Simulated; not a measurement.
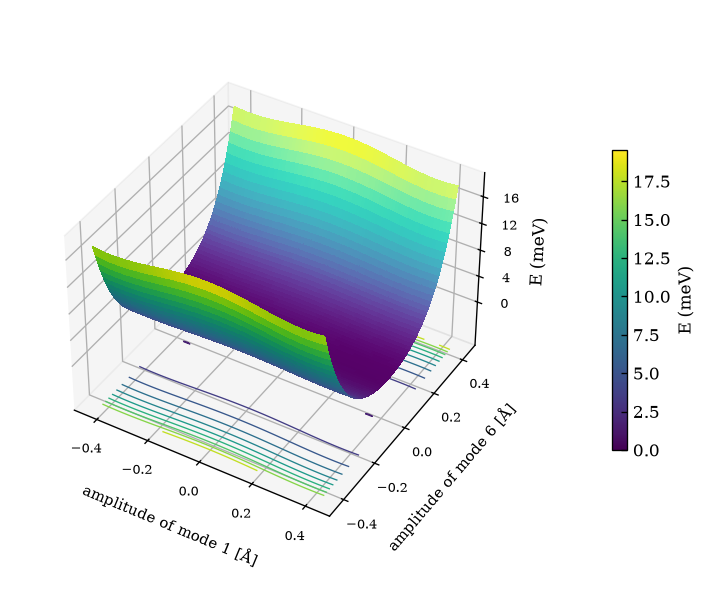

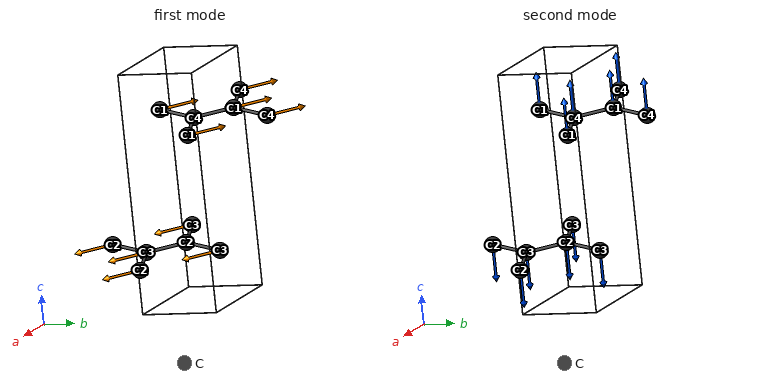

Energy landscape of C (Cmme, No. 67; 4 atoms in the cell). 
- The energy is mapped over two normal modes frozen in (zone-centre modes of the 4-atom cell of this scan).
- Coordinates scanned: (1) amplitude of mode 1 (5i cm⁻¹), largest displacement; (2) amplitude of mode 6 (24 cm⁻¹), largest displacement.
- Nothing is relaxed (the cell and all other modes fixed).
- The grid has 11 × 11 points; 66 points were computed and 55 follow by symmetry.
- Points are written as (first, second).
- Energies are in meV per cell, from the lowest grid point.
- 88 points of the grid have a gap on the k-mesh.
- Level of theory: DFT PBE, scalar-relativistic, plane waves, PAW. Settings: cutoff 520 eV, k-mesh 18×18×6 in the order of the run's cell vectors, gaussian smearing 0.15 eV, no spin polarisation.

In the figure: a relief with its contours projected below, any walls above the top of the colour scale cut off. Between grid points the surface is interpolated. The second picture is the reference structure; its two panels give the patterns of the first and the second mode as arrows.

> What does the map say about the system?

The lowest grid point is at (−0.342 Å, 0.000 Å); the map holds 2 wells of about this depth. It is the only kind of minimum in the scanned range. The highest grid point, (0.000 Å, 0.427 Å), lies 19.5 meV above the lowest. On the interpolated surface the easiest way out of the lowest well to a well of about the same depth near (0.342 Å, 0.000 Å) passes a barrier of about 0.13 meV.

Grid values (meV):

```csv
"second ↓, first →",−0.427,−0.342,−0.256,−0.171,−0.085,0.000,0.085,0.171,0.256,0.342,0.427
0.427,18.2,18.0,18.3,18.8,19.3,19.5,19.3,18.8,18.3,18.0,18.2
0.342,9.1,9.0,9.1,9.4,9.7,9.8,9.7,9.4,9.1,9.0,9.1
0.256,4.2,4.1,4.2,4.4,4.5,4.6,4.5,4.4,4.2,4.1,4.2
0.171,1.6,1.6,1.6,1.7,1.8,1.8,1.8,1.7,1.6,1.6,1.6
0.085,0.4,0.4,0.4,0.5,0.5,0.5,0.5,0.5,0.4,0.4,0.4
0.000,0.0,0.0,0.0,0.1,0.1,0.1,0.1,0.1,0.0,0.0,0.0
−0.085,0.3,0.3,0.4,0.4,0.5,0.5,0.5,0.4,0.4,0.3,0.3
−0.171,1.5,1.5,1.5,1.6,1.7,1.7,1.7,1.6,1.5,1.5,1.5
−0.256,4.0,3.9,4.0,4.2,4.3,4.4,4.3,4.2,4.0,3.9,4.0
−0.342,8.7,8.6,8.7,9.0,9.3,9.4,9.3,9.0,8.7,8.6,8.7
−0.427,17.4,17.2,17.5,18.1,18.6,18.7,18.6,18.1,17.5,17.2,17.4
```

The whole map (66 points run) took 7.7 min on 4 threads of Intel(R) Xeon(R) Platinum 8259CL CPU @ 2.50GHz (Skylake/Cascade Lake) (shared host).

PAW datasets: the set soft_1.
